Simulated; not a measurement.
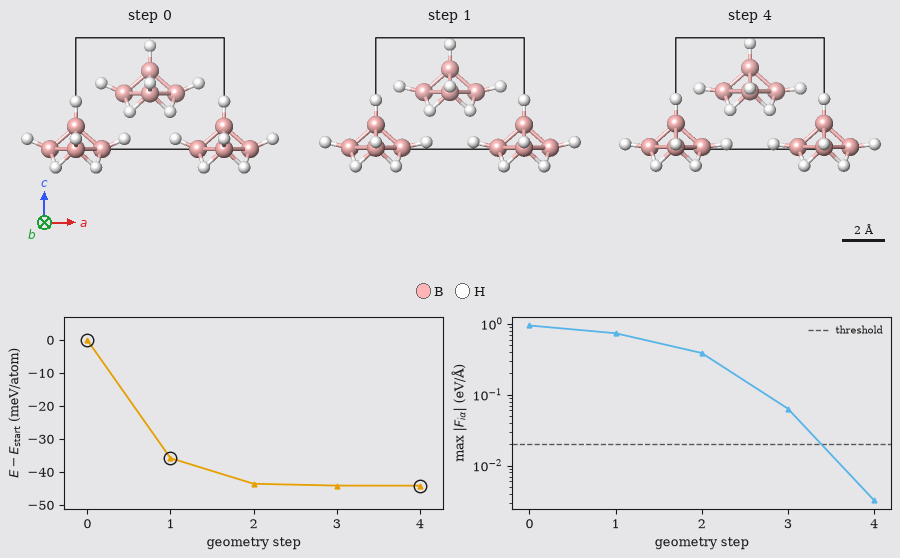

Frames of a relaxation of solid B$_{5}$H$_{9}$ (set up in I4mm), marked on the history of the run. Style: ball-and-stick. Shown: the conventional cell (2 times the calculation's cell), along the b axis. Lengths and directions refer to the drawn axes.

Method: DFT, PBE, plane-wave PAW, default files, scalar-relativistic. Settings: plane-wave cutoff 420 eV; k-point mesh 7 × 7 × 7; occupations fermi dirac; smearing width 0.05 eV; no spin polarisation; atoms relaxed in a fixed cell; force threshold 0.02 eV/Å; at most 60 steps.

Describe the path.

Over 4 geometry steps the energy falls by 44.1 meV per atom. Largest force component: 0.95 eV/Å at the start, 0.0032 eV/Å at the end. The largest moves, 0.27 Å, are those of H atoms. Largest moves by element: H 0.27 Å, B 0.14 Å. The lattice vectors keep their values. Near-neighbour distances that change, for instance: B–B 1.659 → 1.692 Å, B–H 1.211 → 1.189 Å, B–B 1.772 → 1.785 Å. Bond angles that change, for instance: B–B–H 114.7° → 131.7°, H–B–H 117.4° → 107.5°, B–B–H 130.1° → 134.6°. The space group stays I4mm (No. 107). From step 0 to 1: H atoms move most (0.18 Å), energy −35.8 meV per atom. From step 1 to 4: H atoms move most (0.10 Å), energy −8.3 meV per atom.

```json
{"step": "0", "E − E(0), meV/atom": "0.00", "largest force component, eV/Å": "0.9502"}
{"step": "1", "E − E(0), meV/atom": "-35.78", "largest force component, eV/Å": "0.7390"}
{"step": "2", "E − E(0), meV/atom": "-43.55", "largest force component, eV/Å": "0.3882"}
{"step": "3", "E − E(0), meV/atom": "-44.10", "largest force component, eV/Å": "0.0637"}
{"step": "4", "E − E(0), meV/atom": "-44.13", "largest force component, eV/Å": "0.0032"}
```

Time and hardware: the run behind this (14 atoms in its input) took 61 s (wall time) on one thread of Arm Neoverse V1, with a peak memory of 0.43 GiB. Command: `dft run input.yaml --threads 1 --pin off --max-ram 2560MiB --backend cpu --events-out ev --progress --plain --runs-dir out`. The host was shared, so the time is rough. The program was a development build.
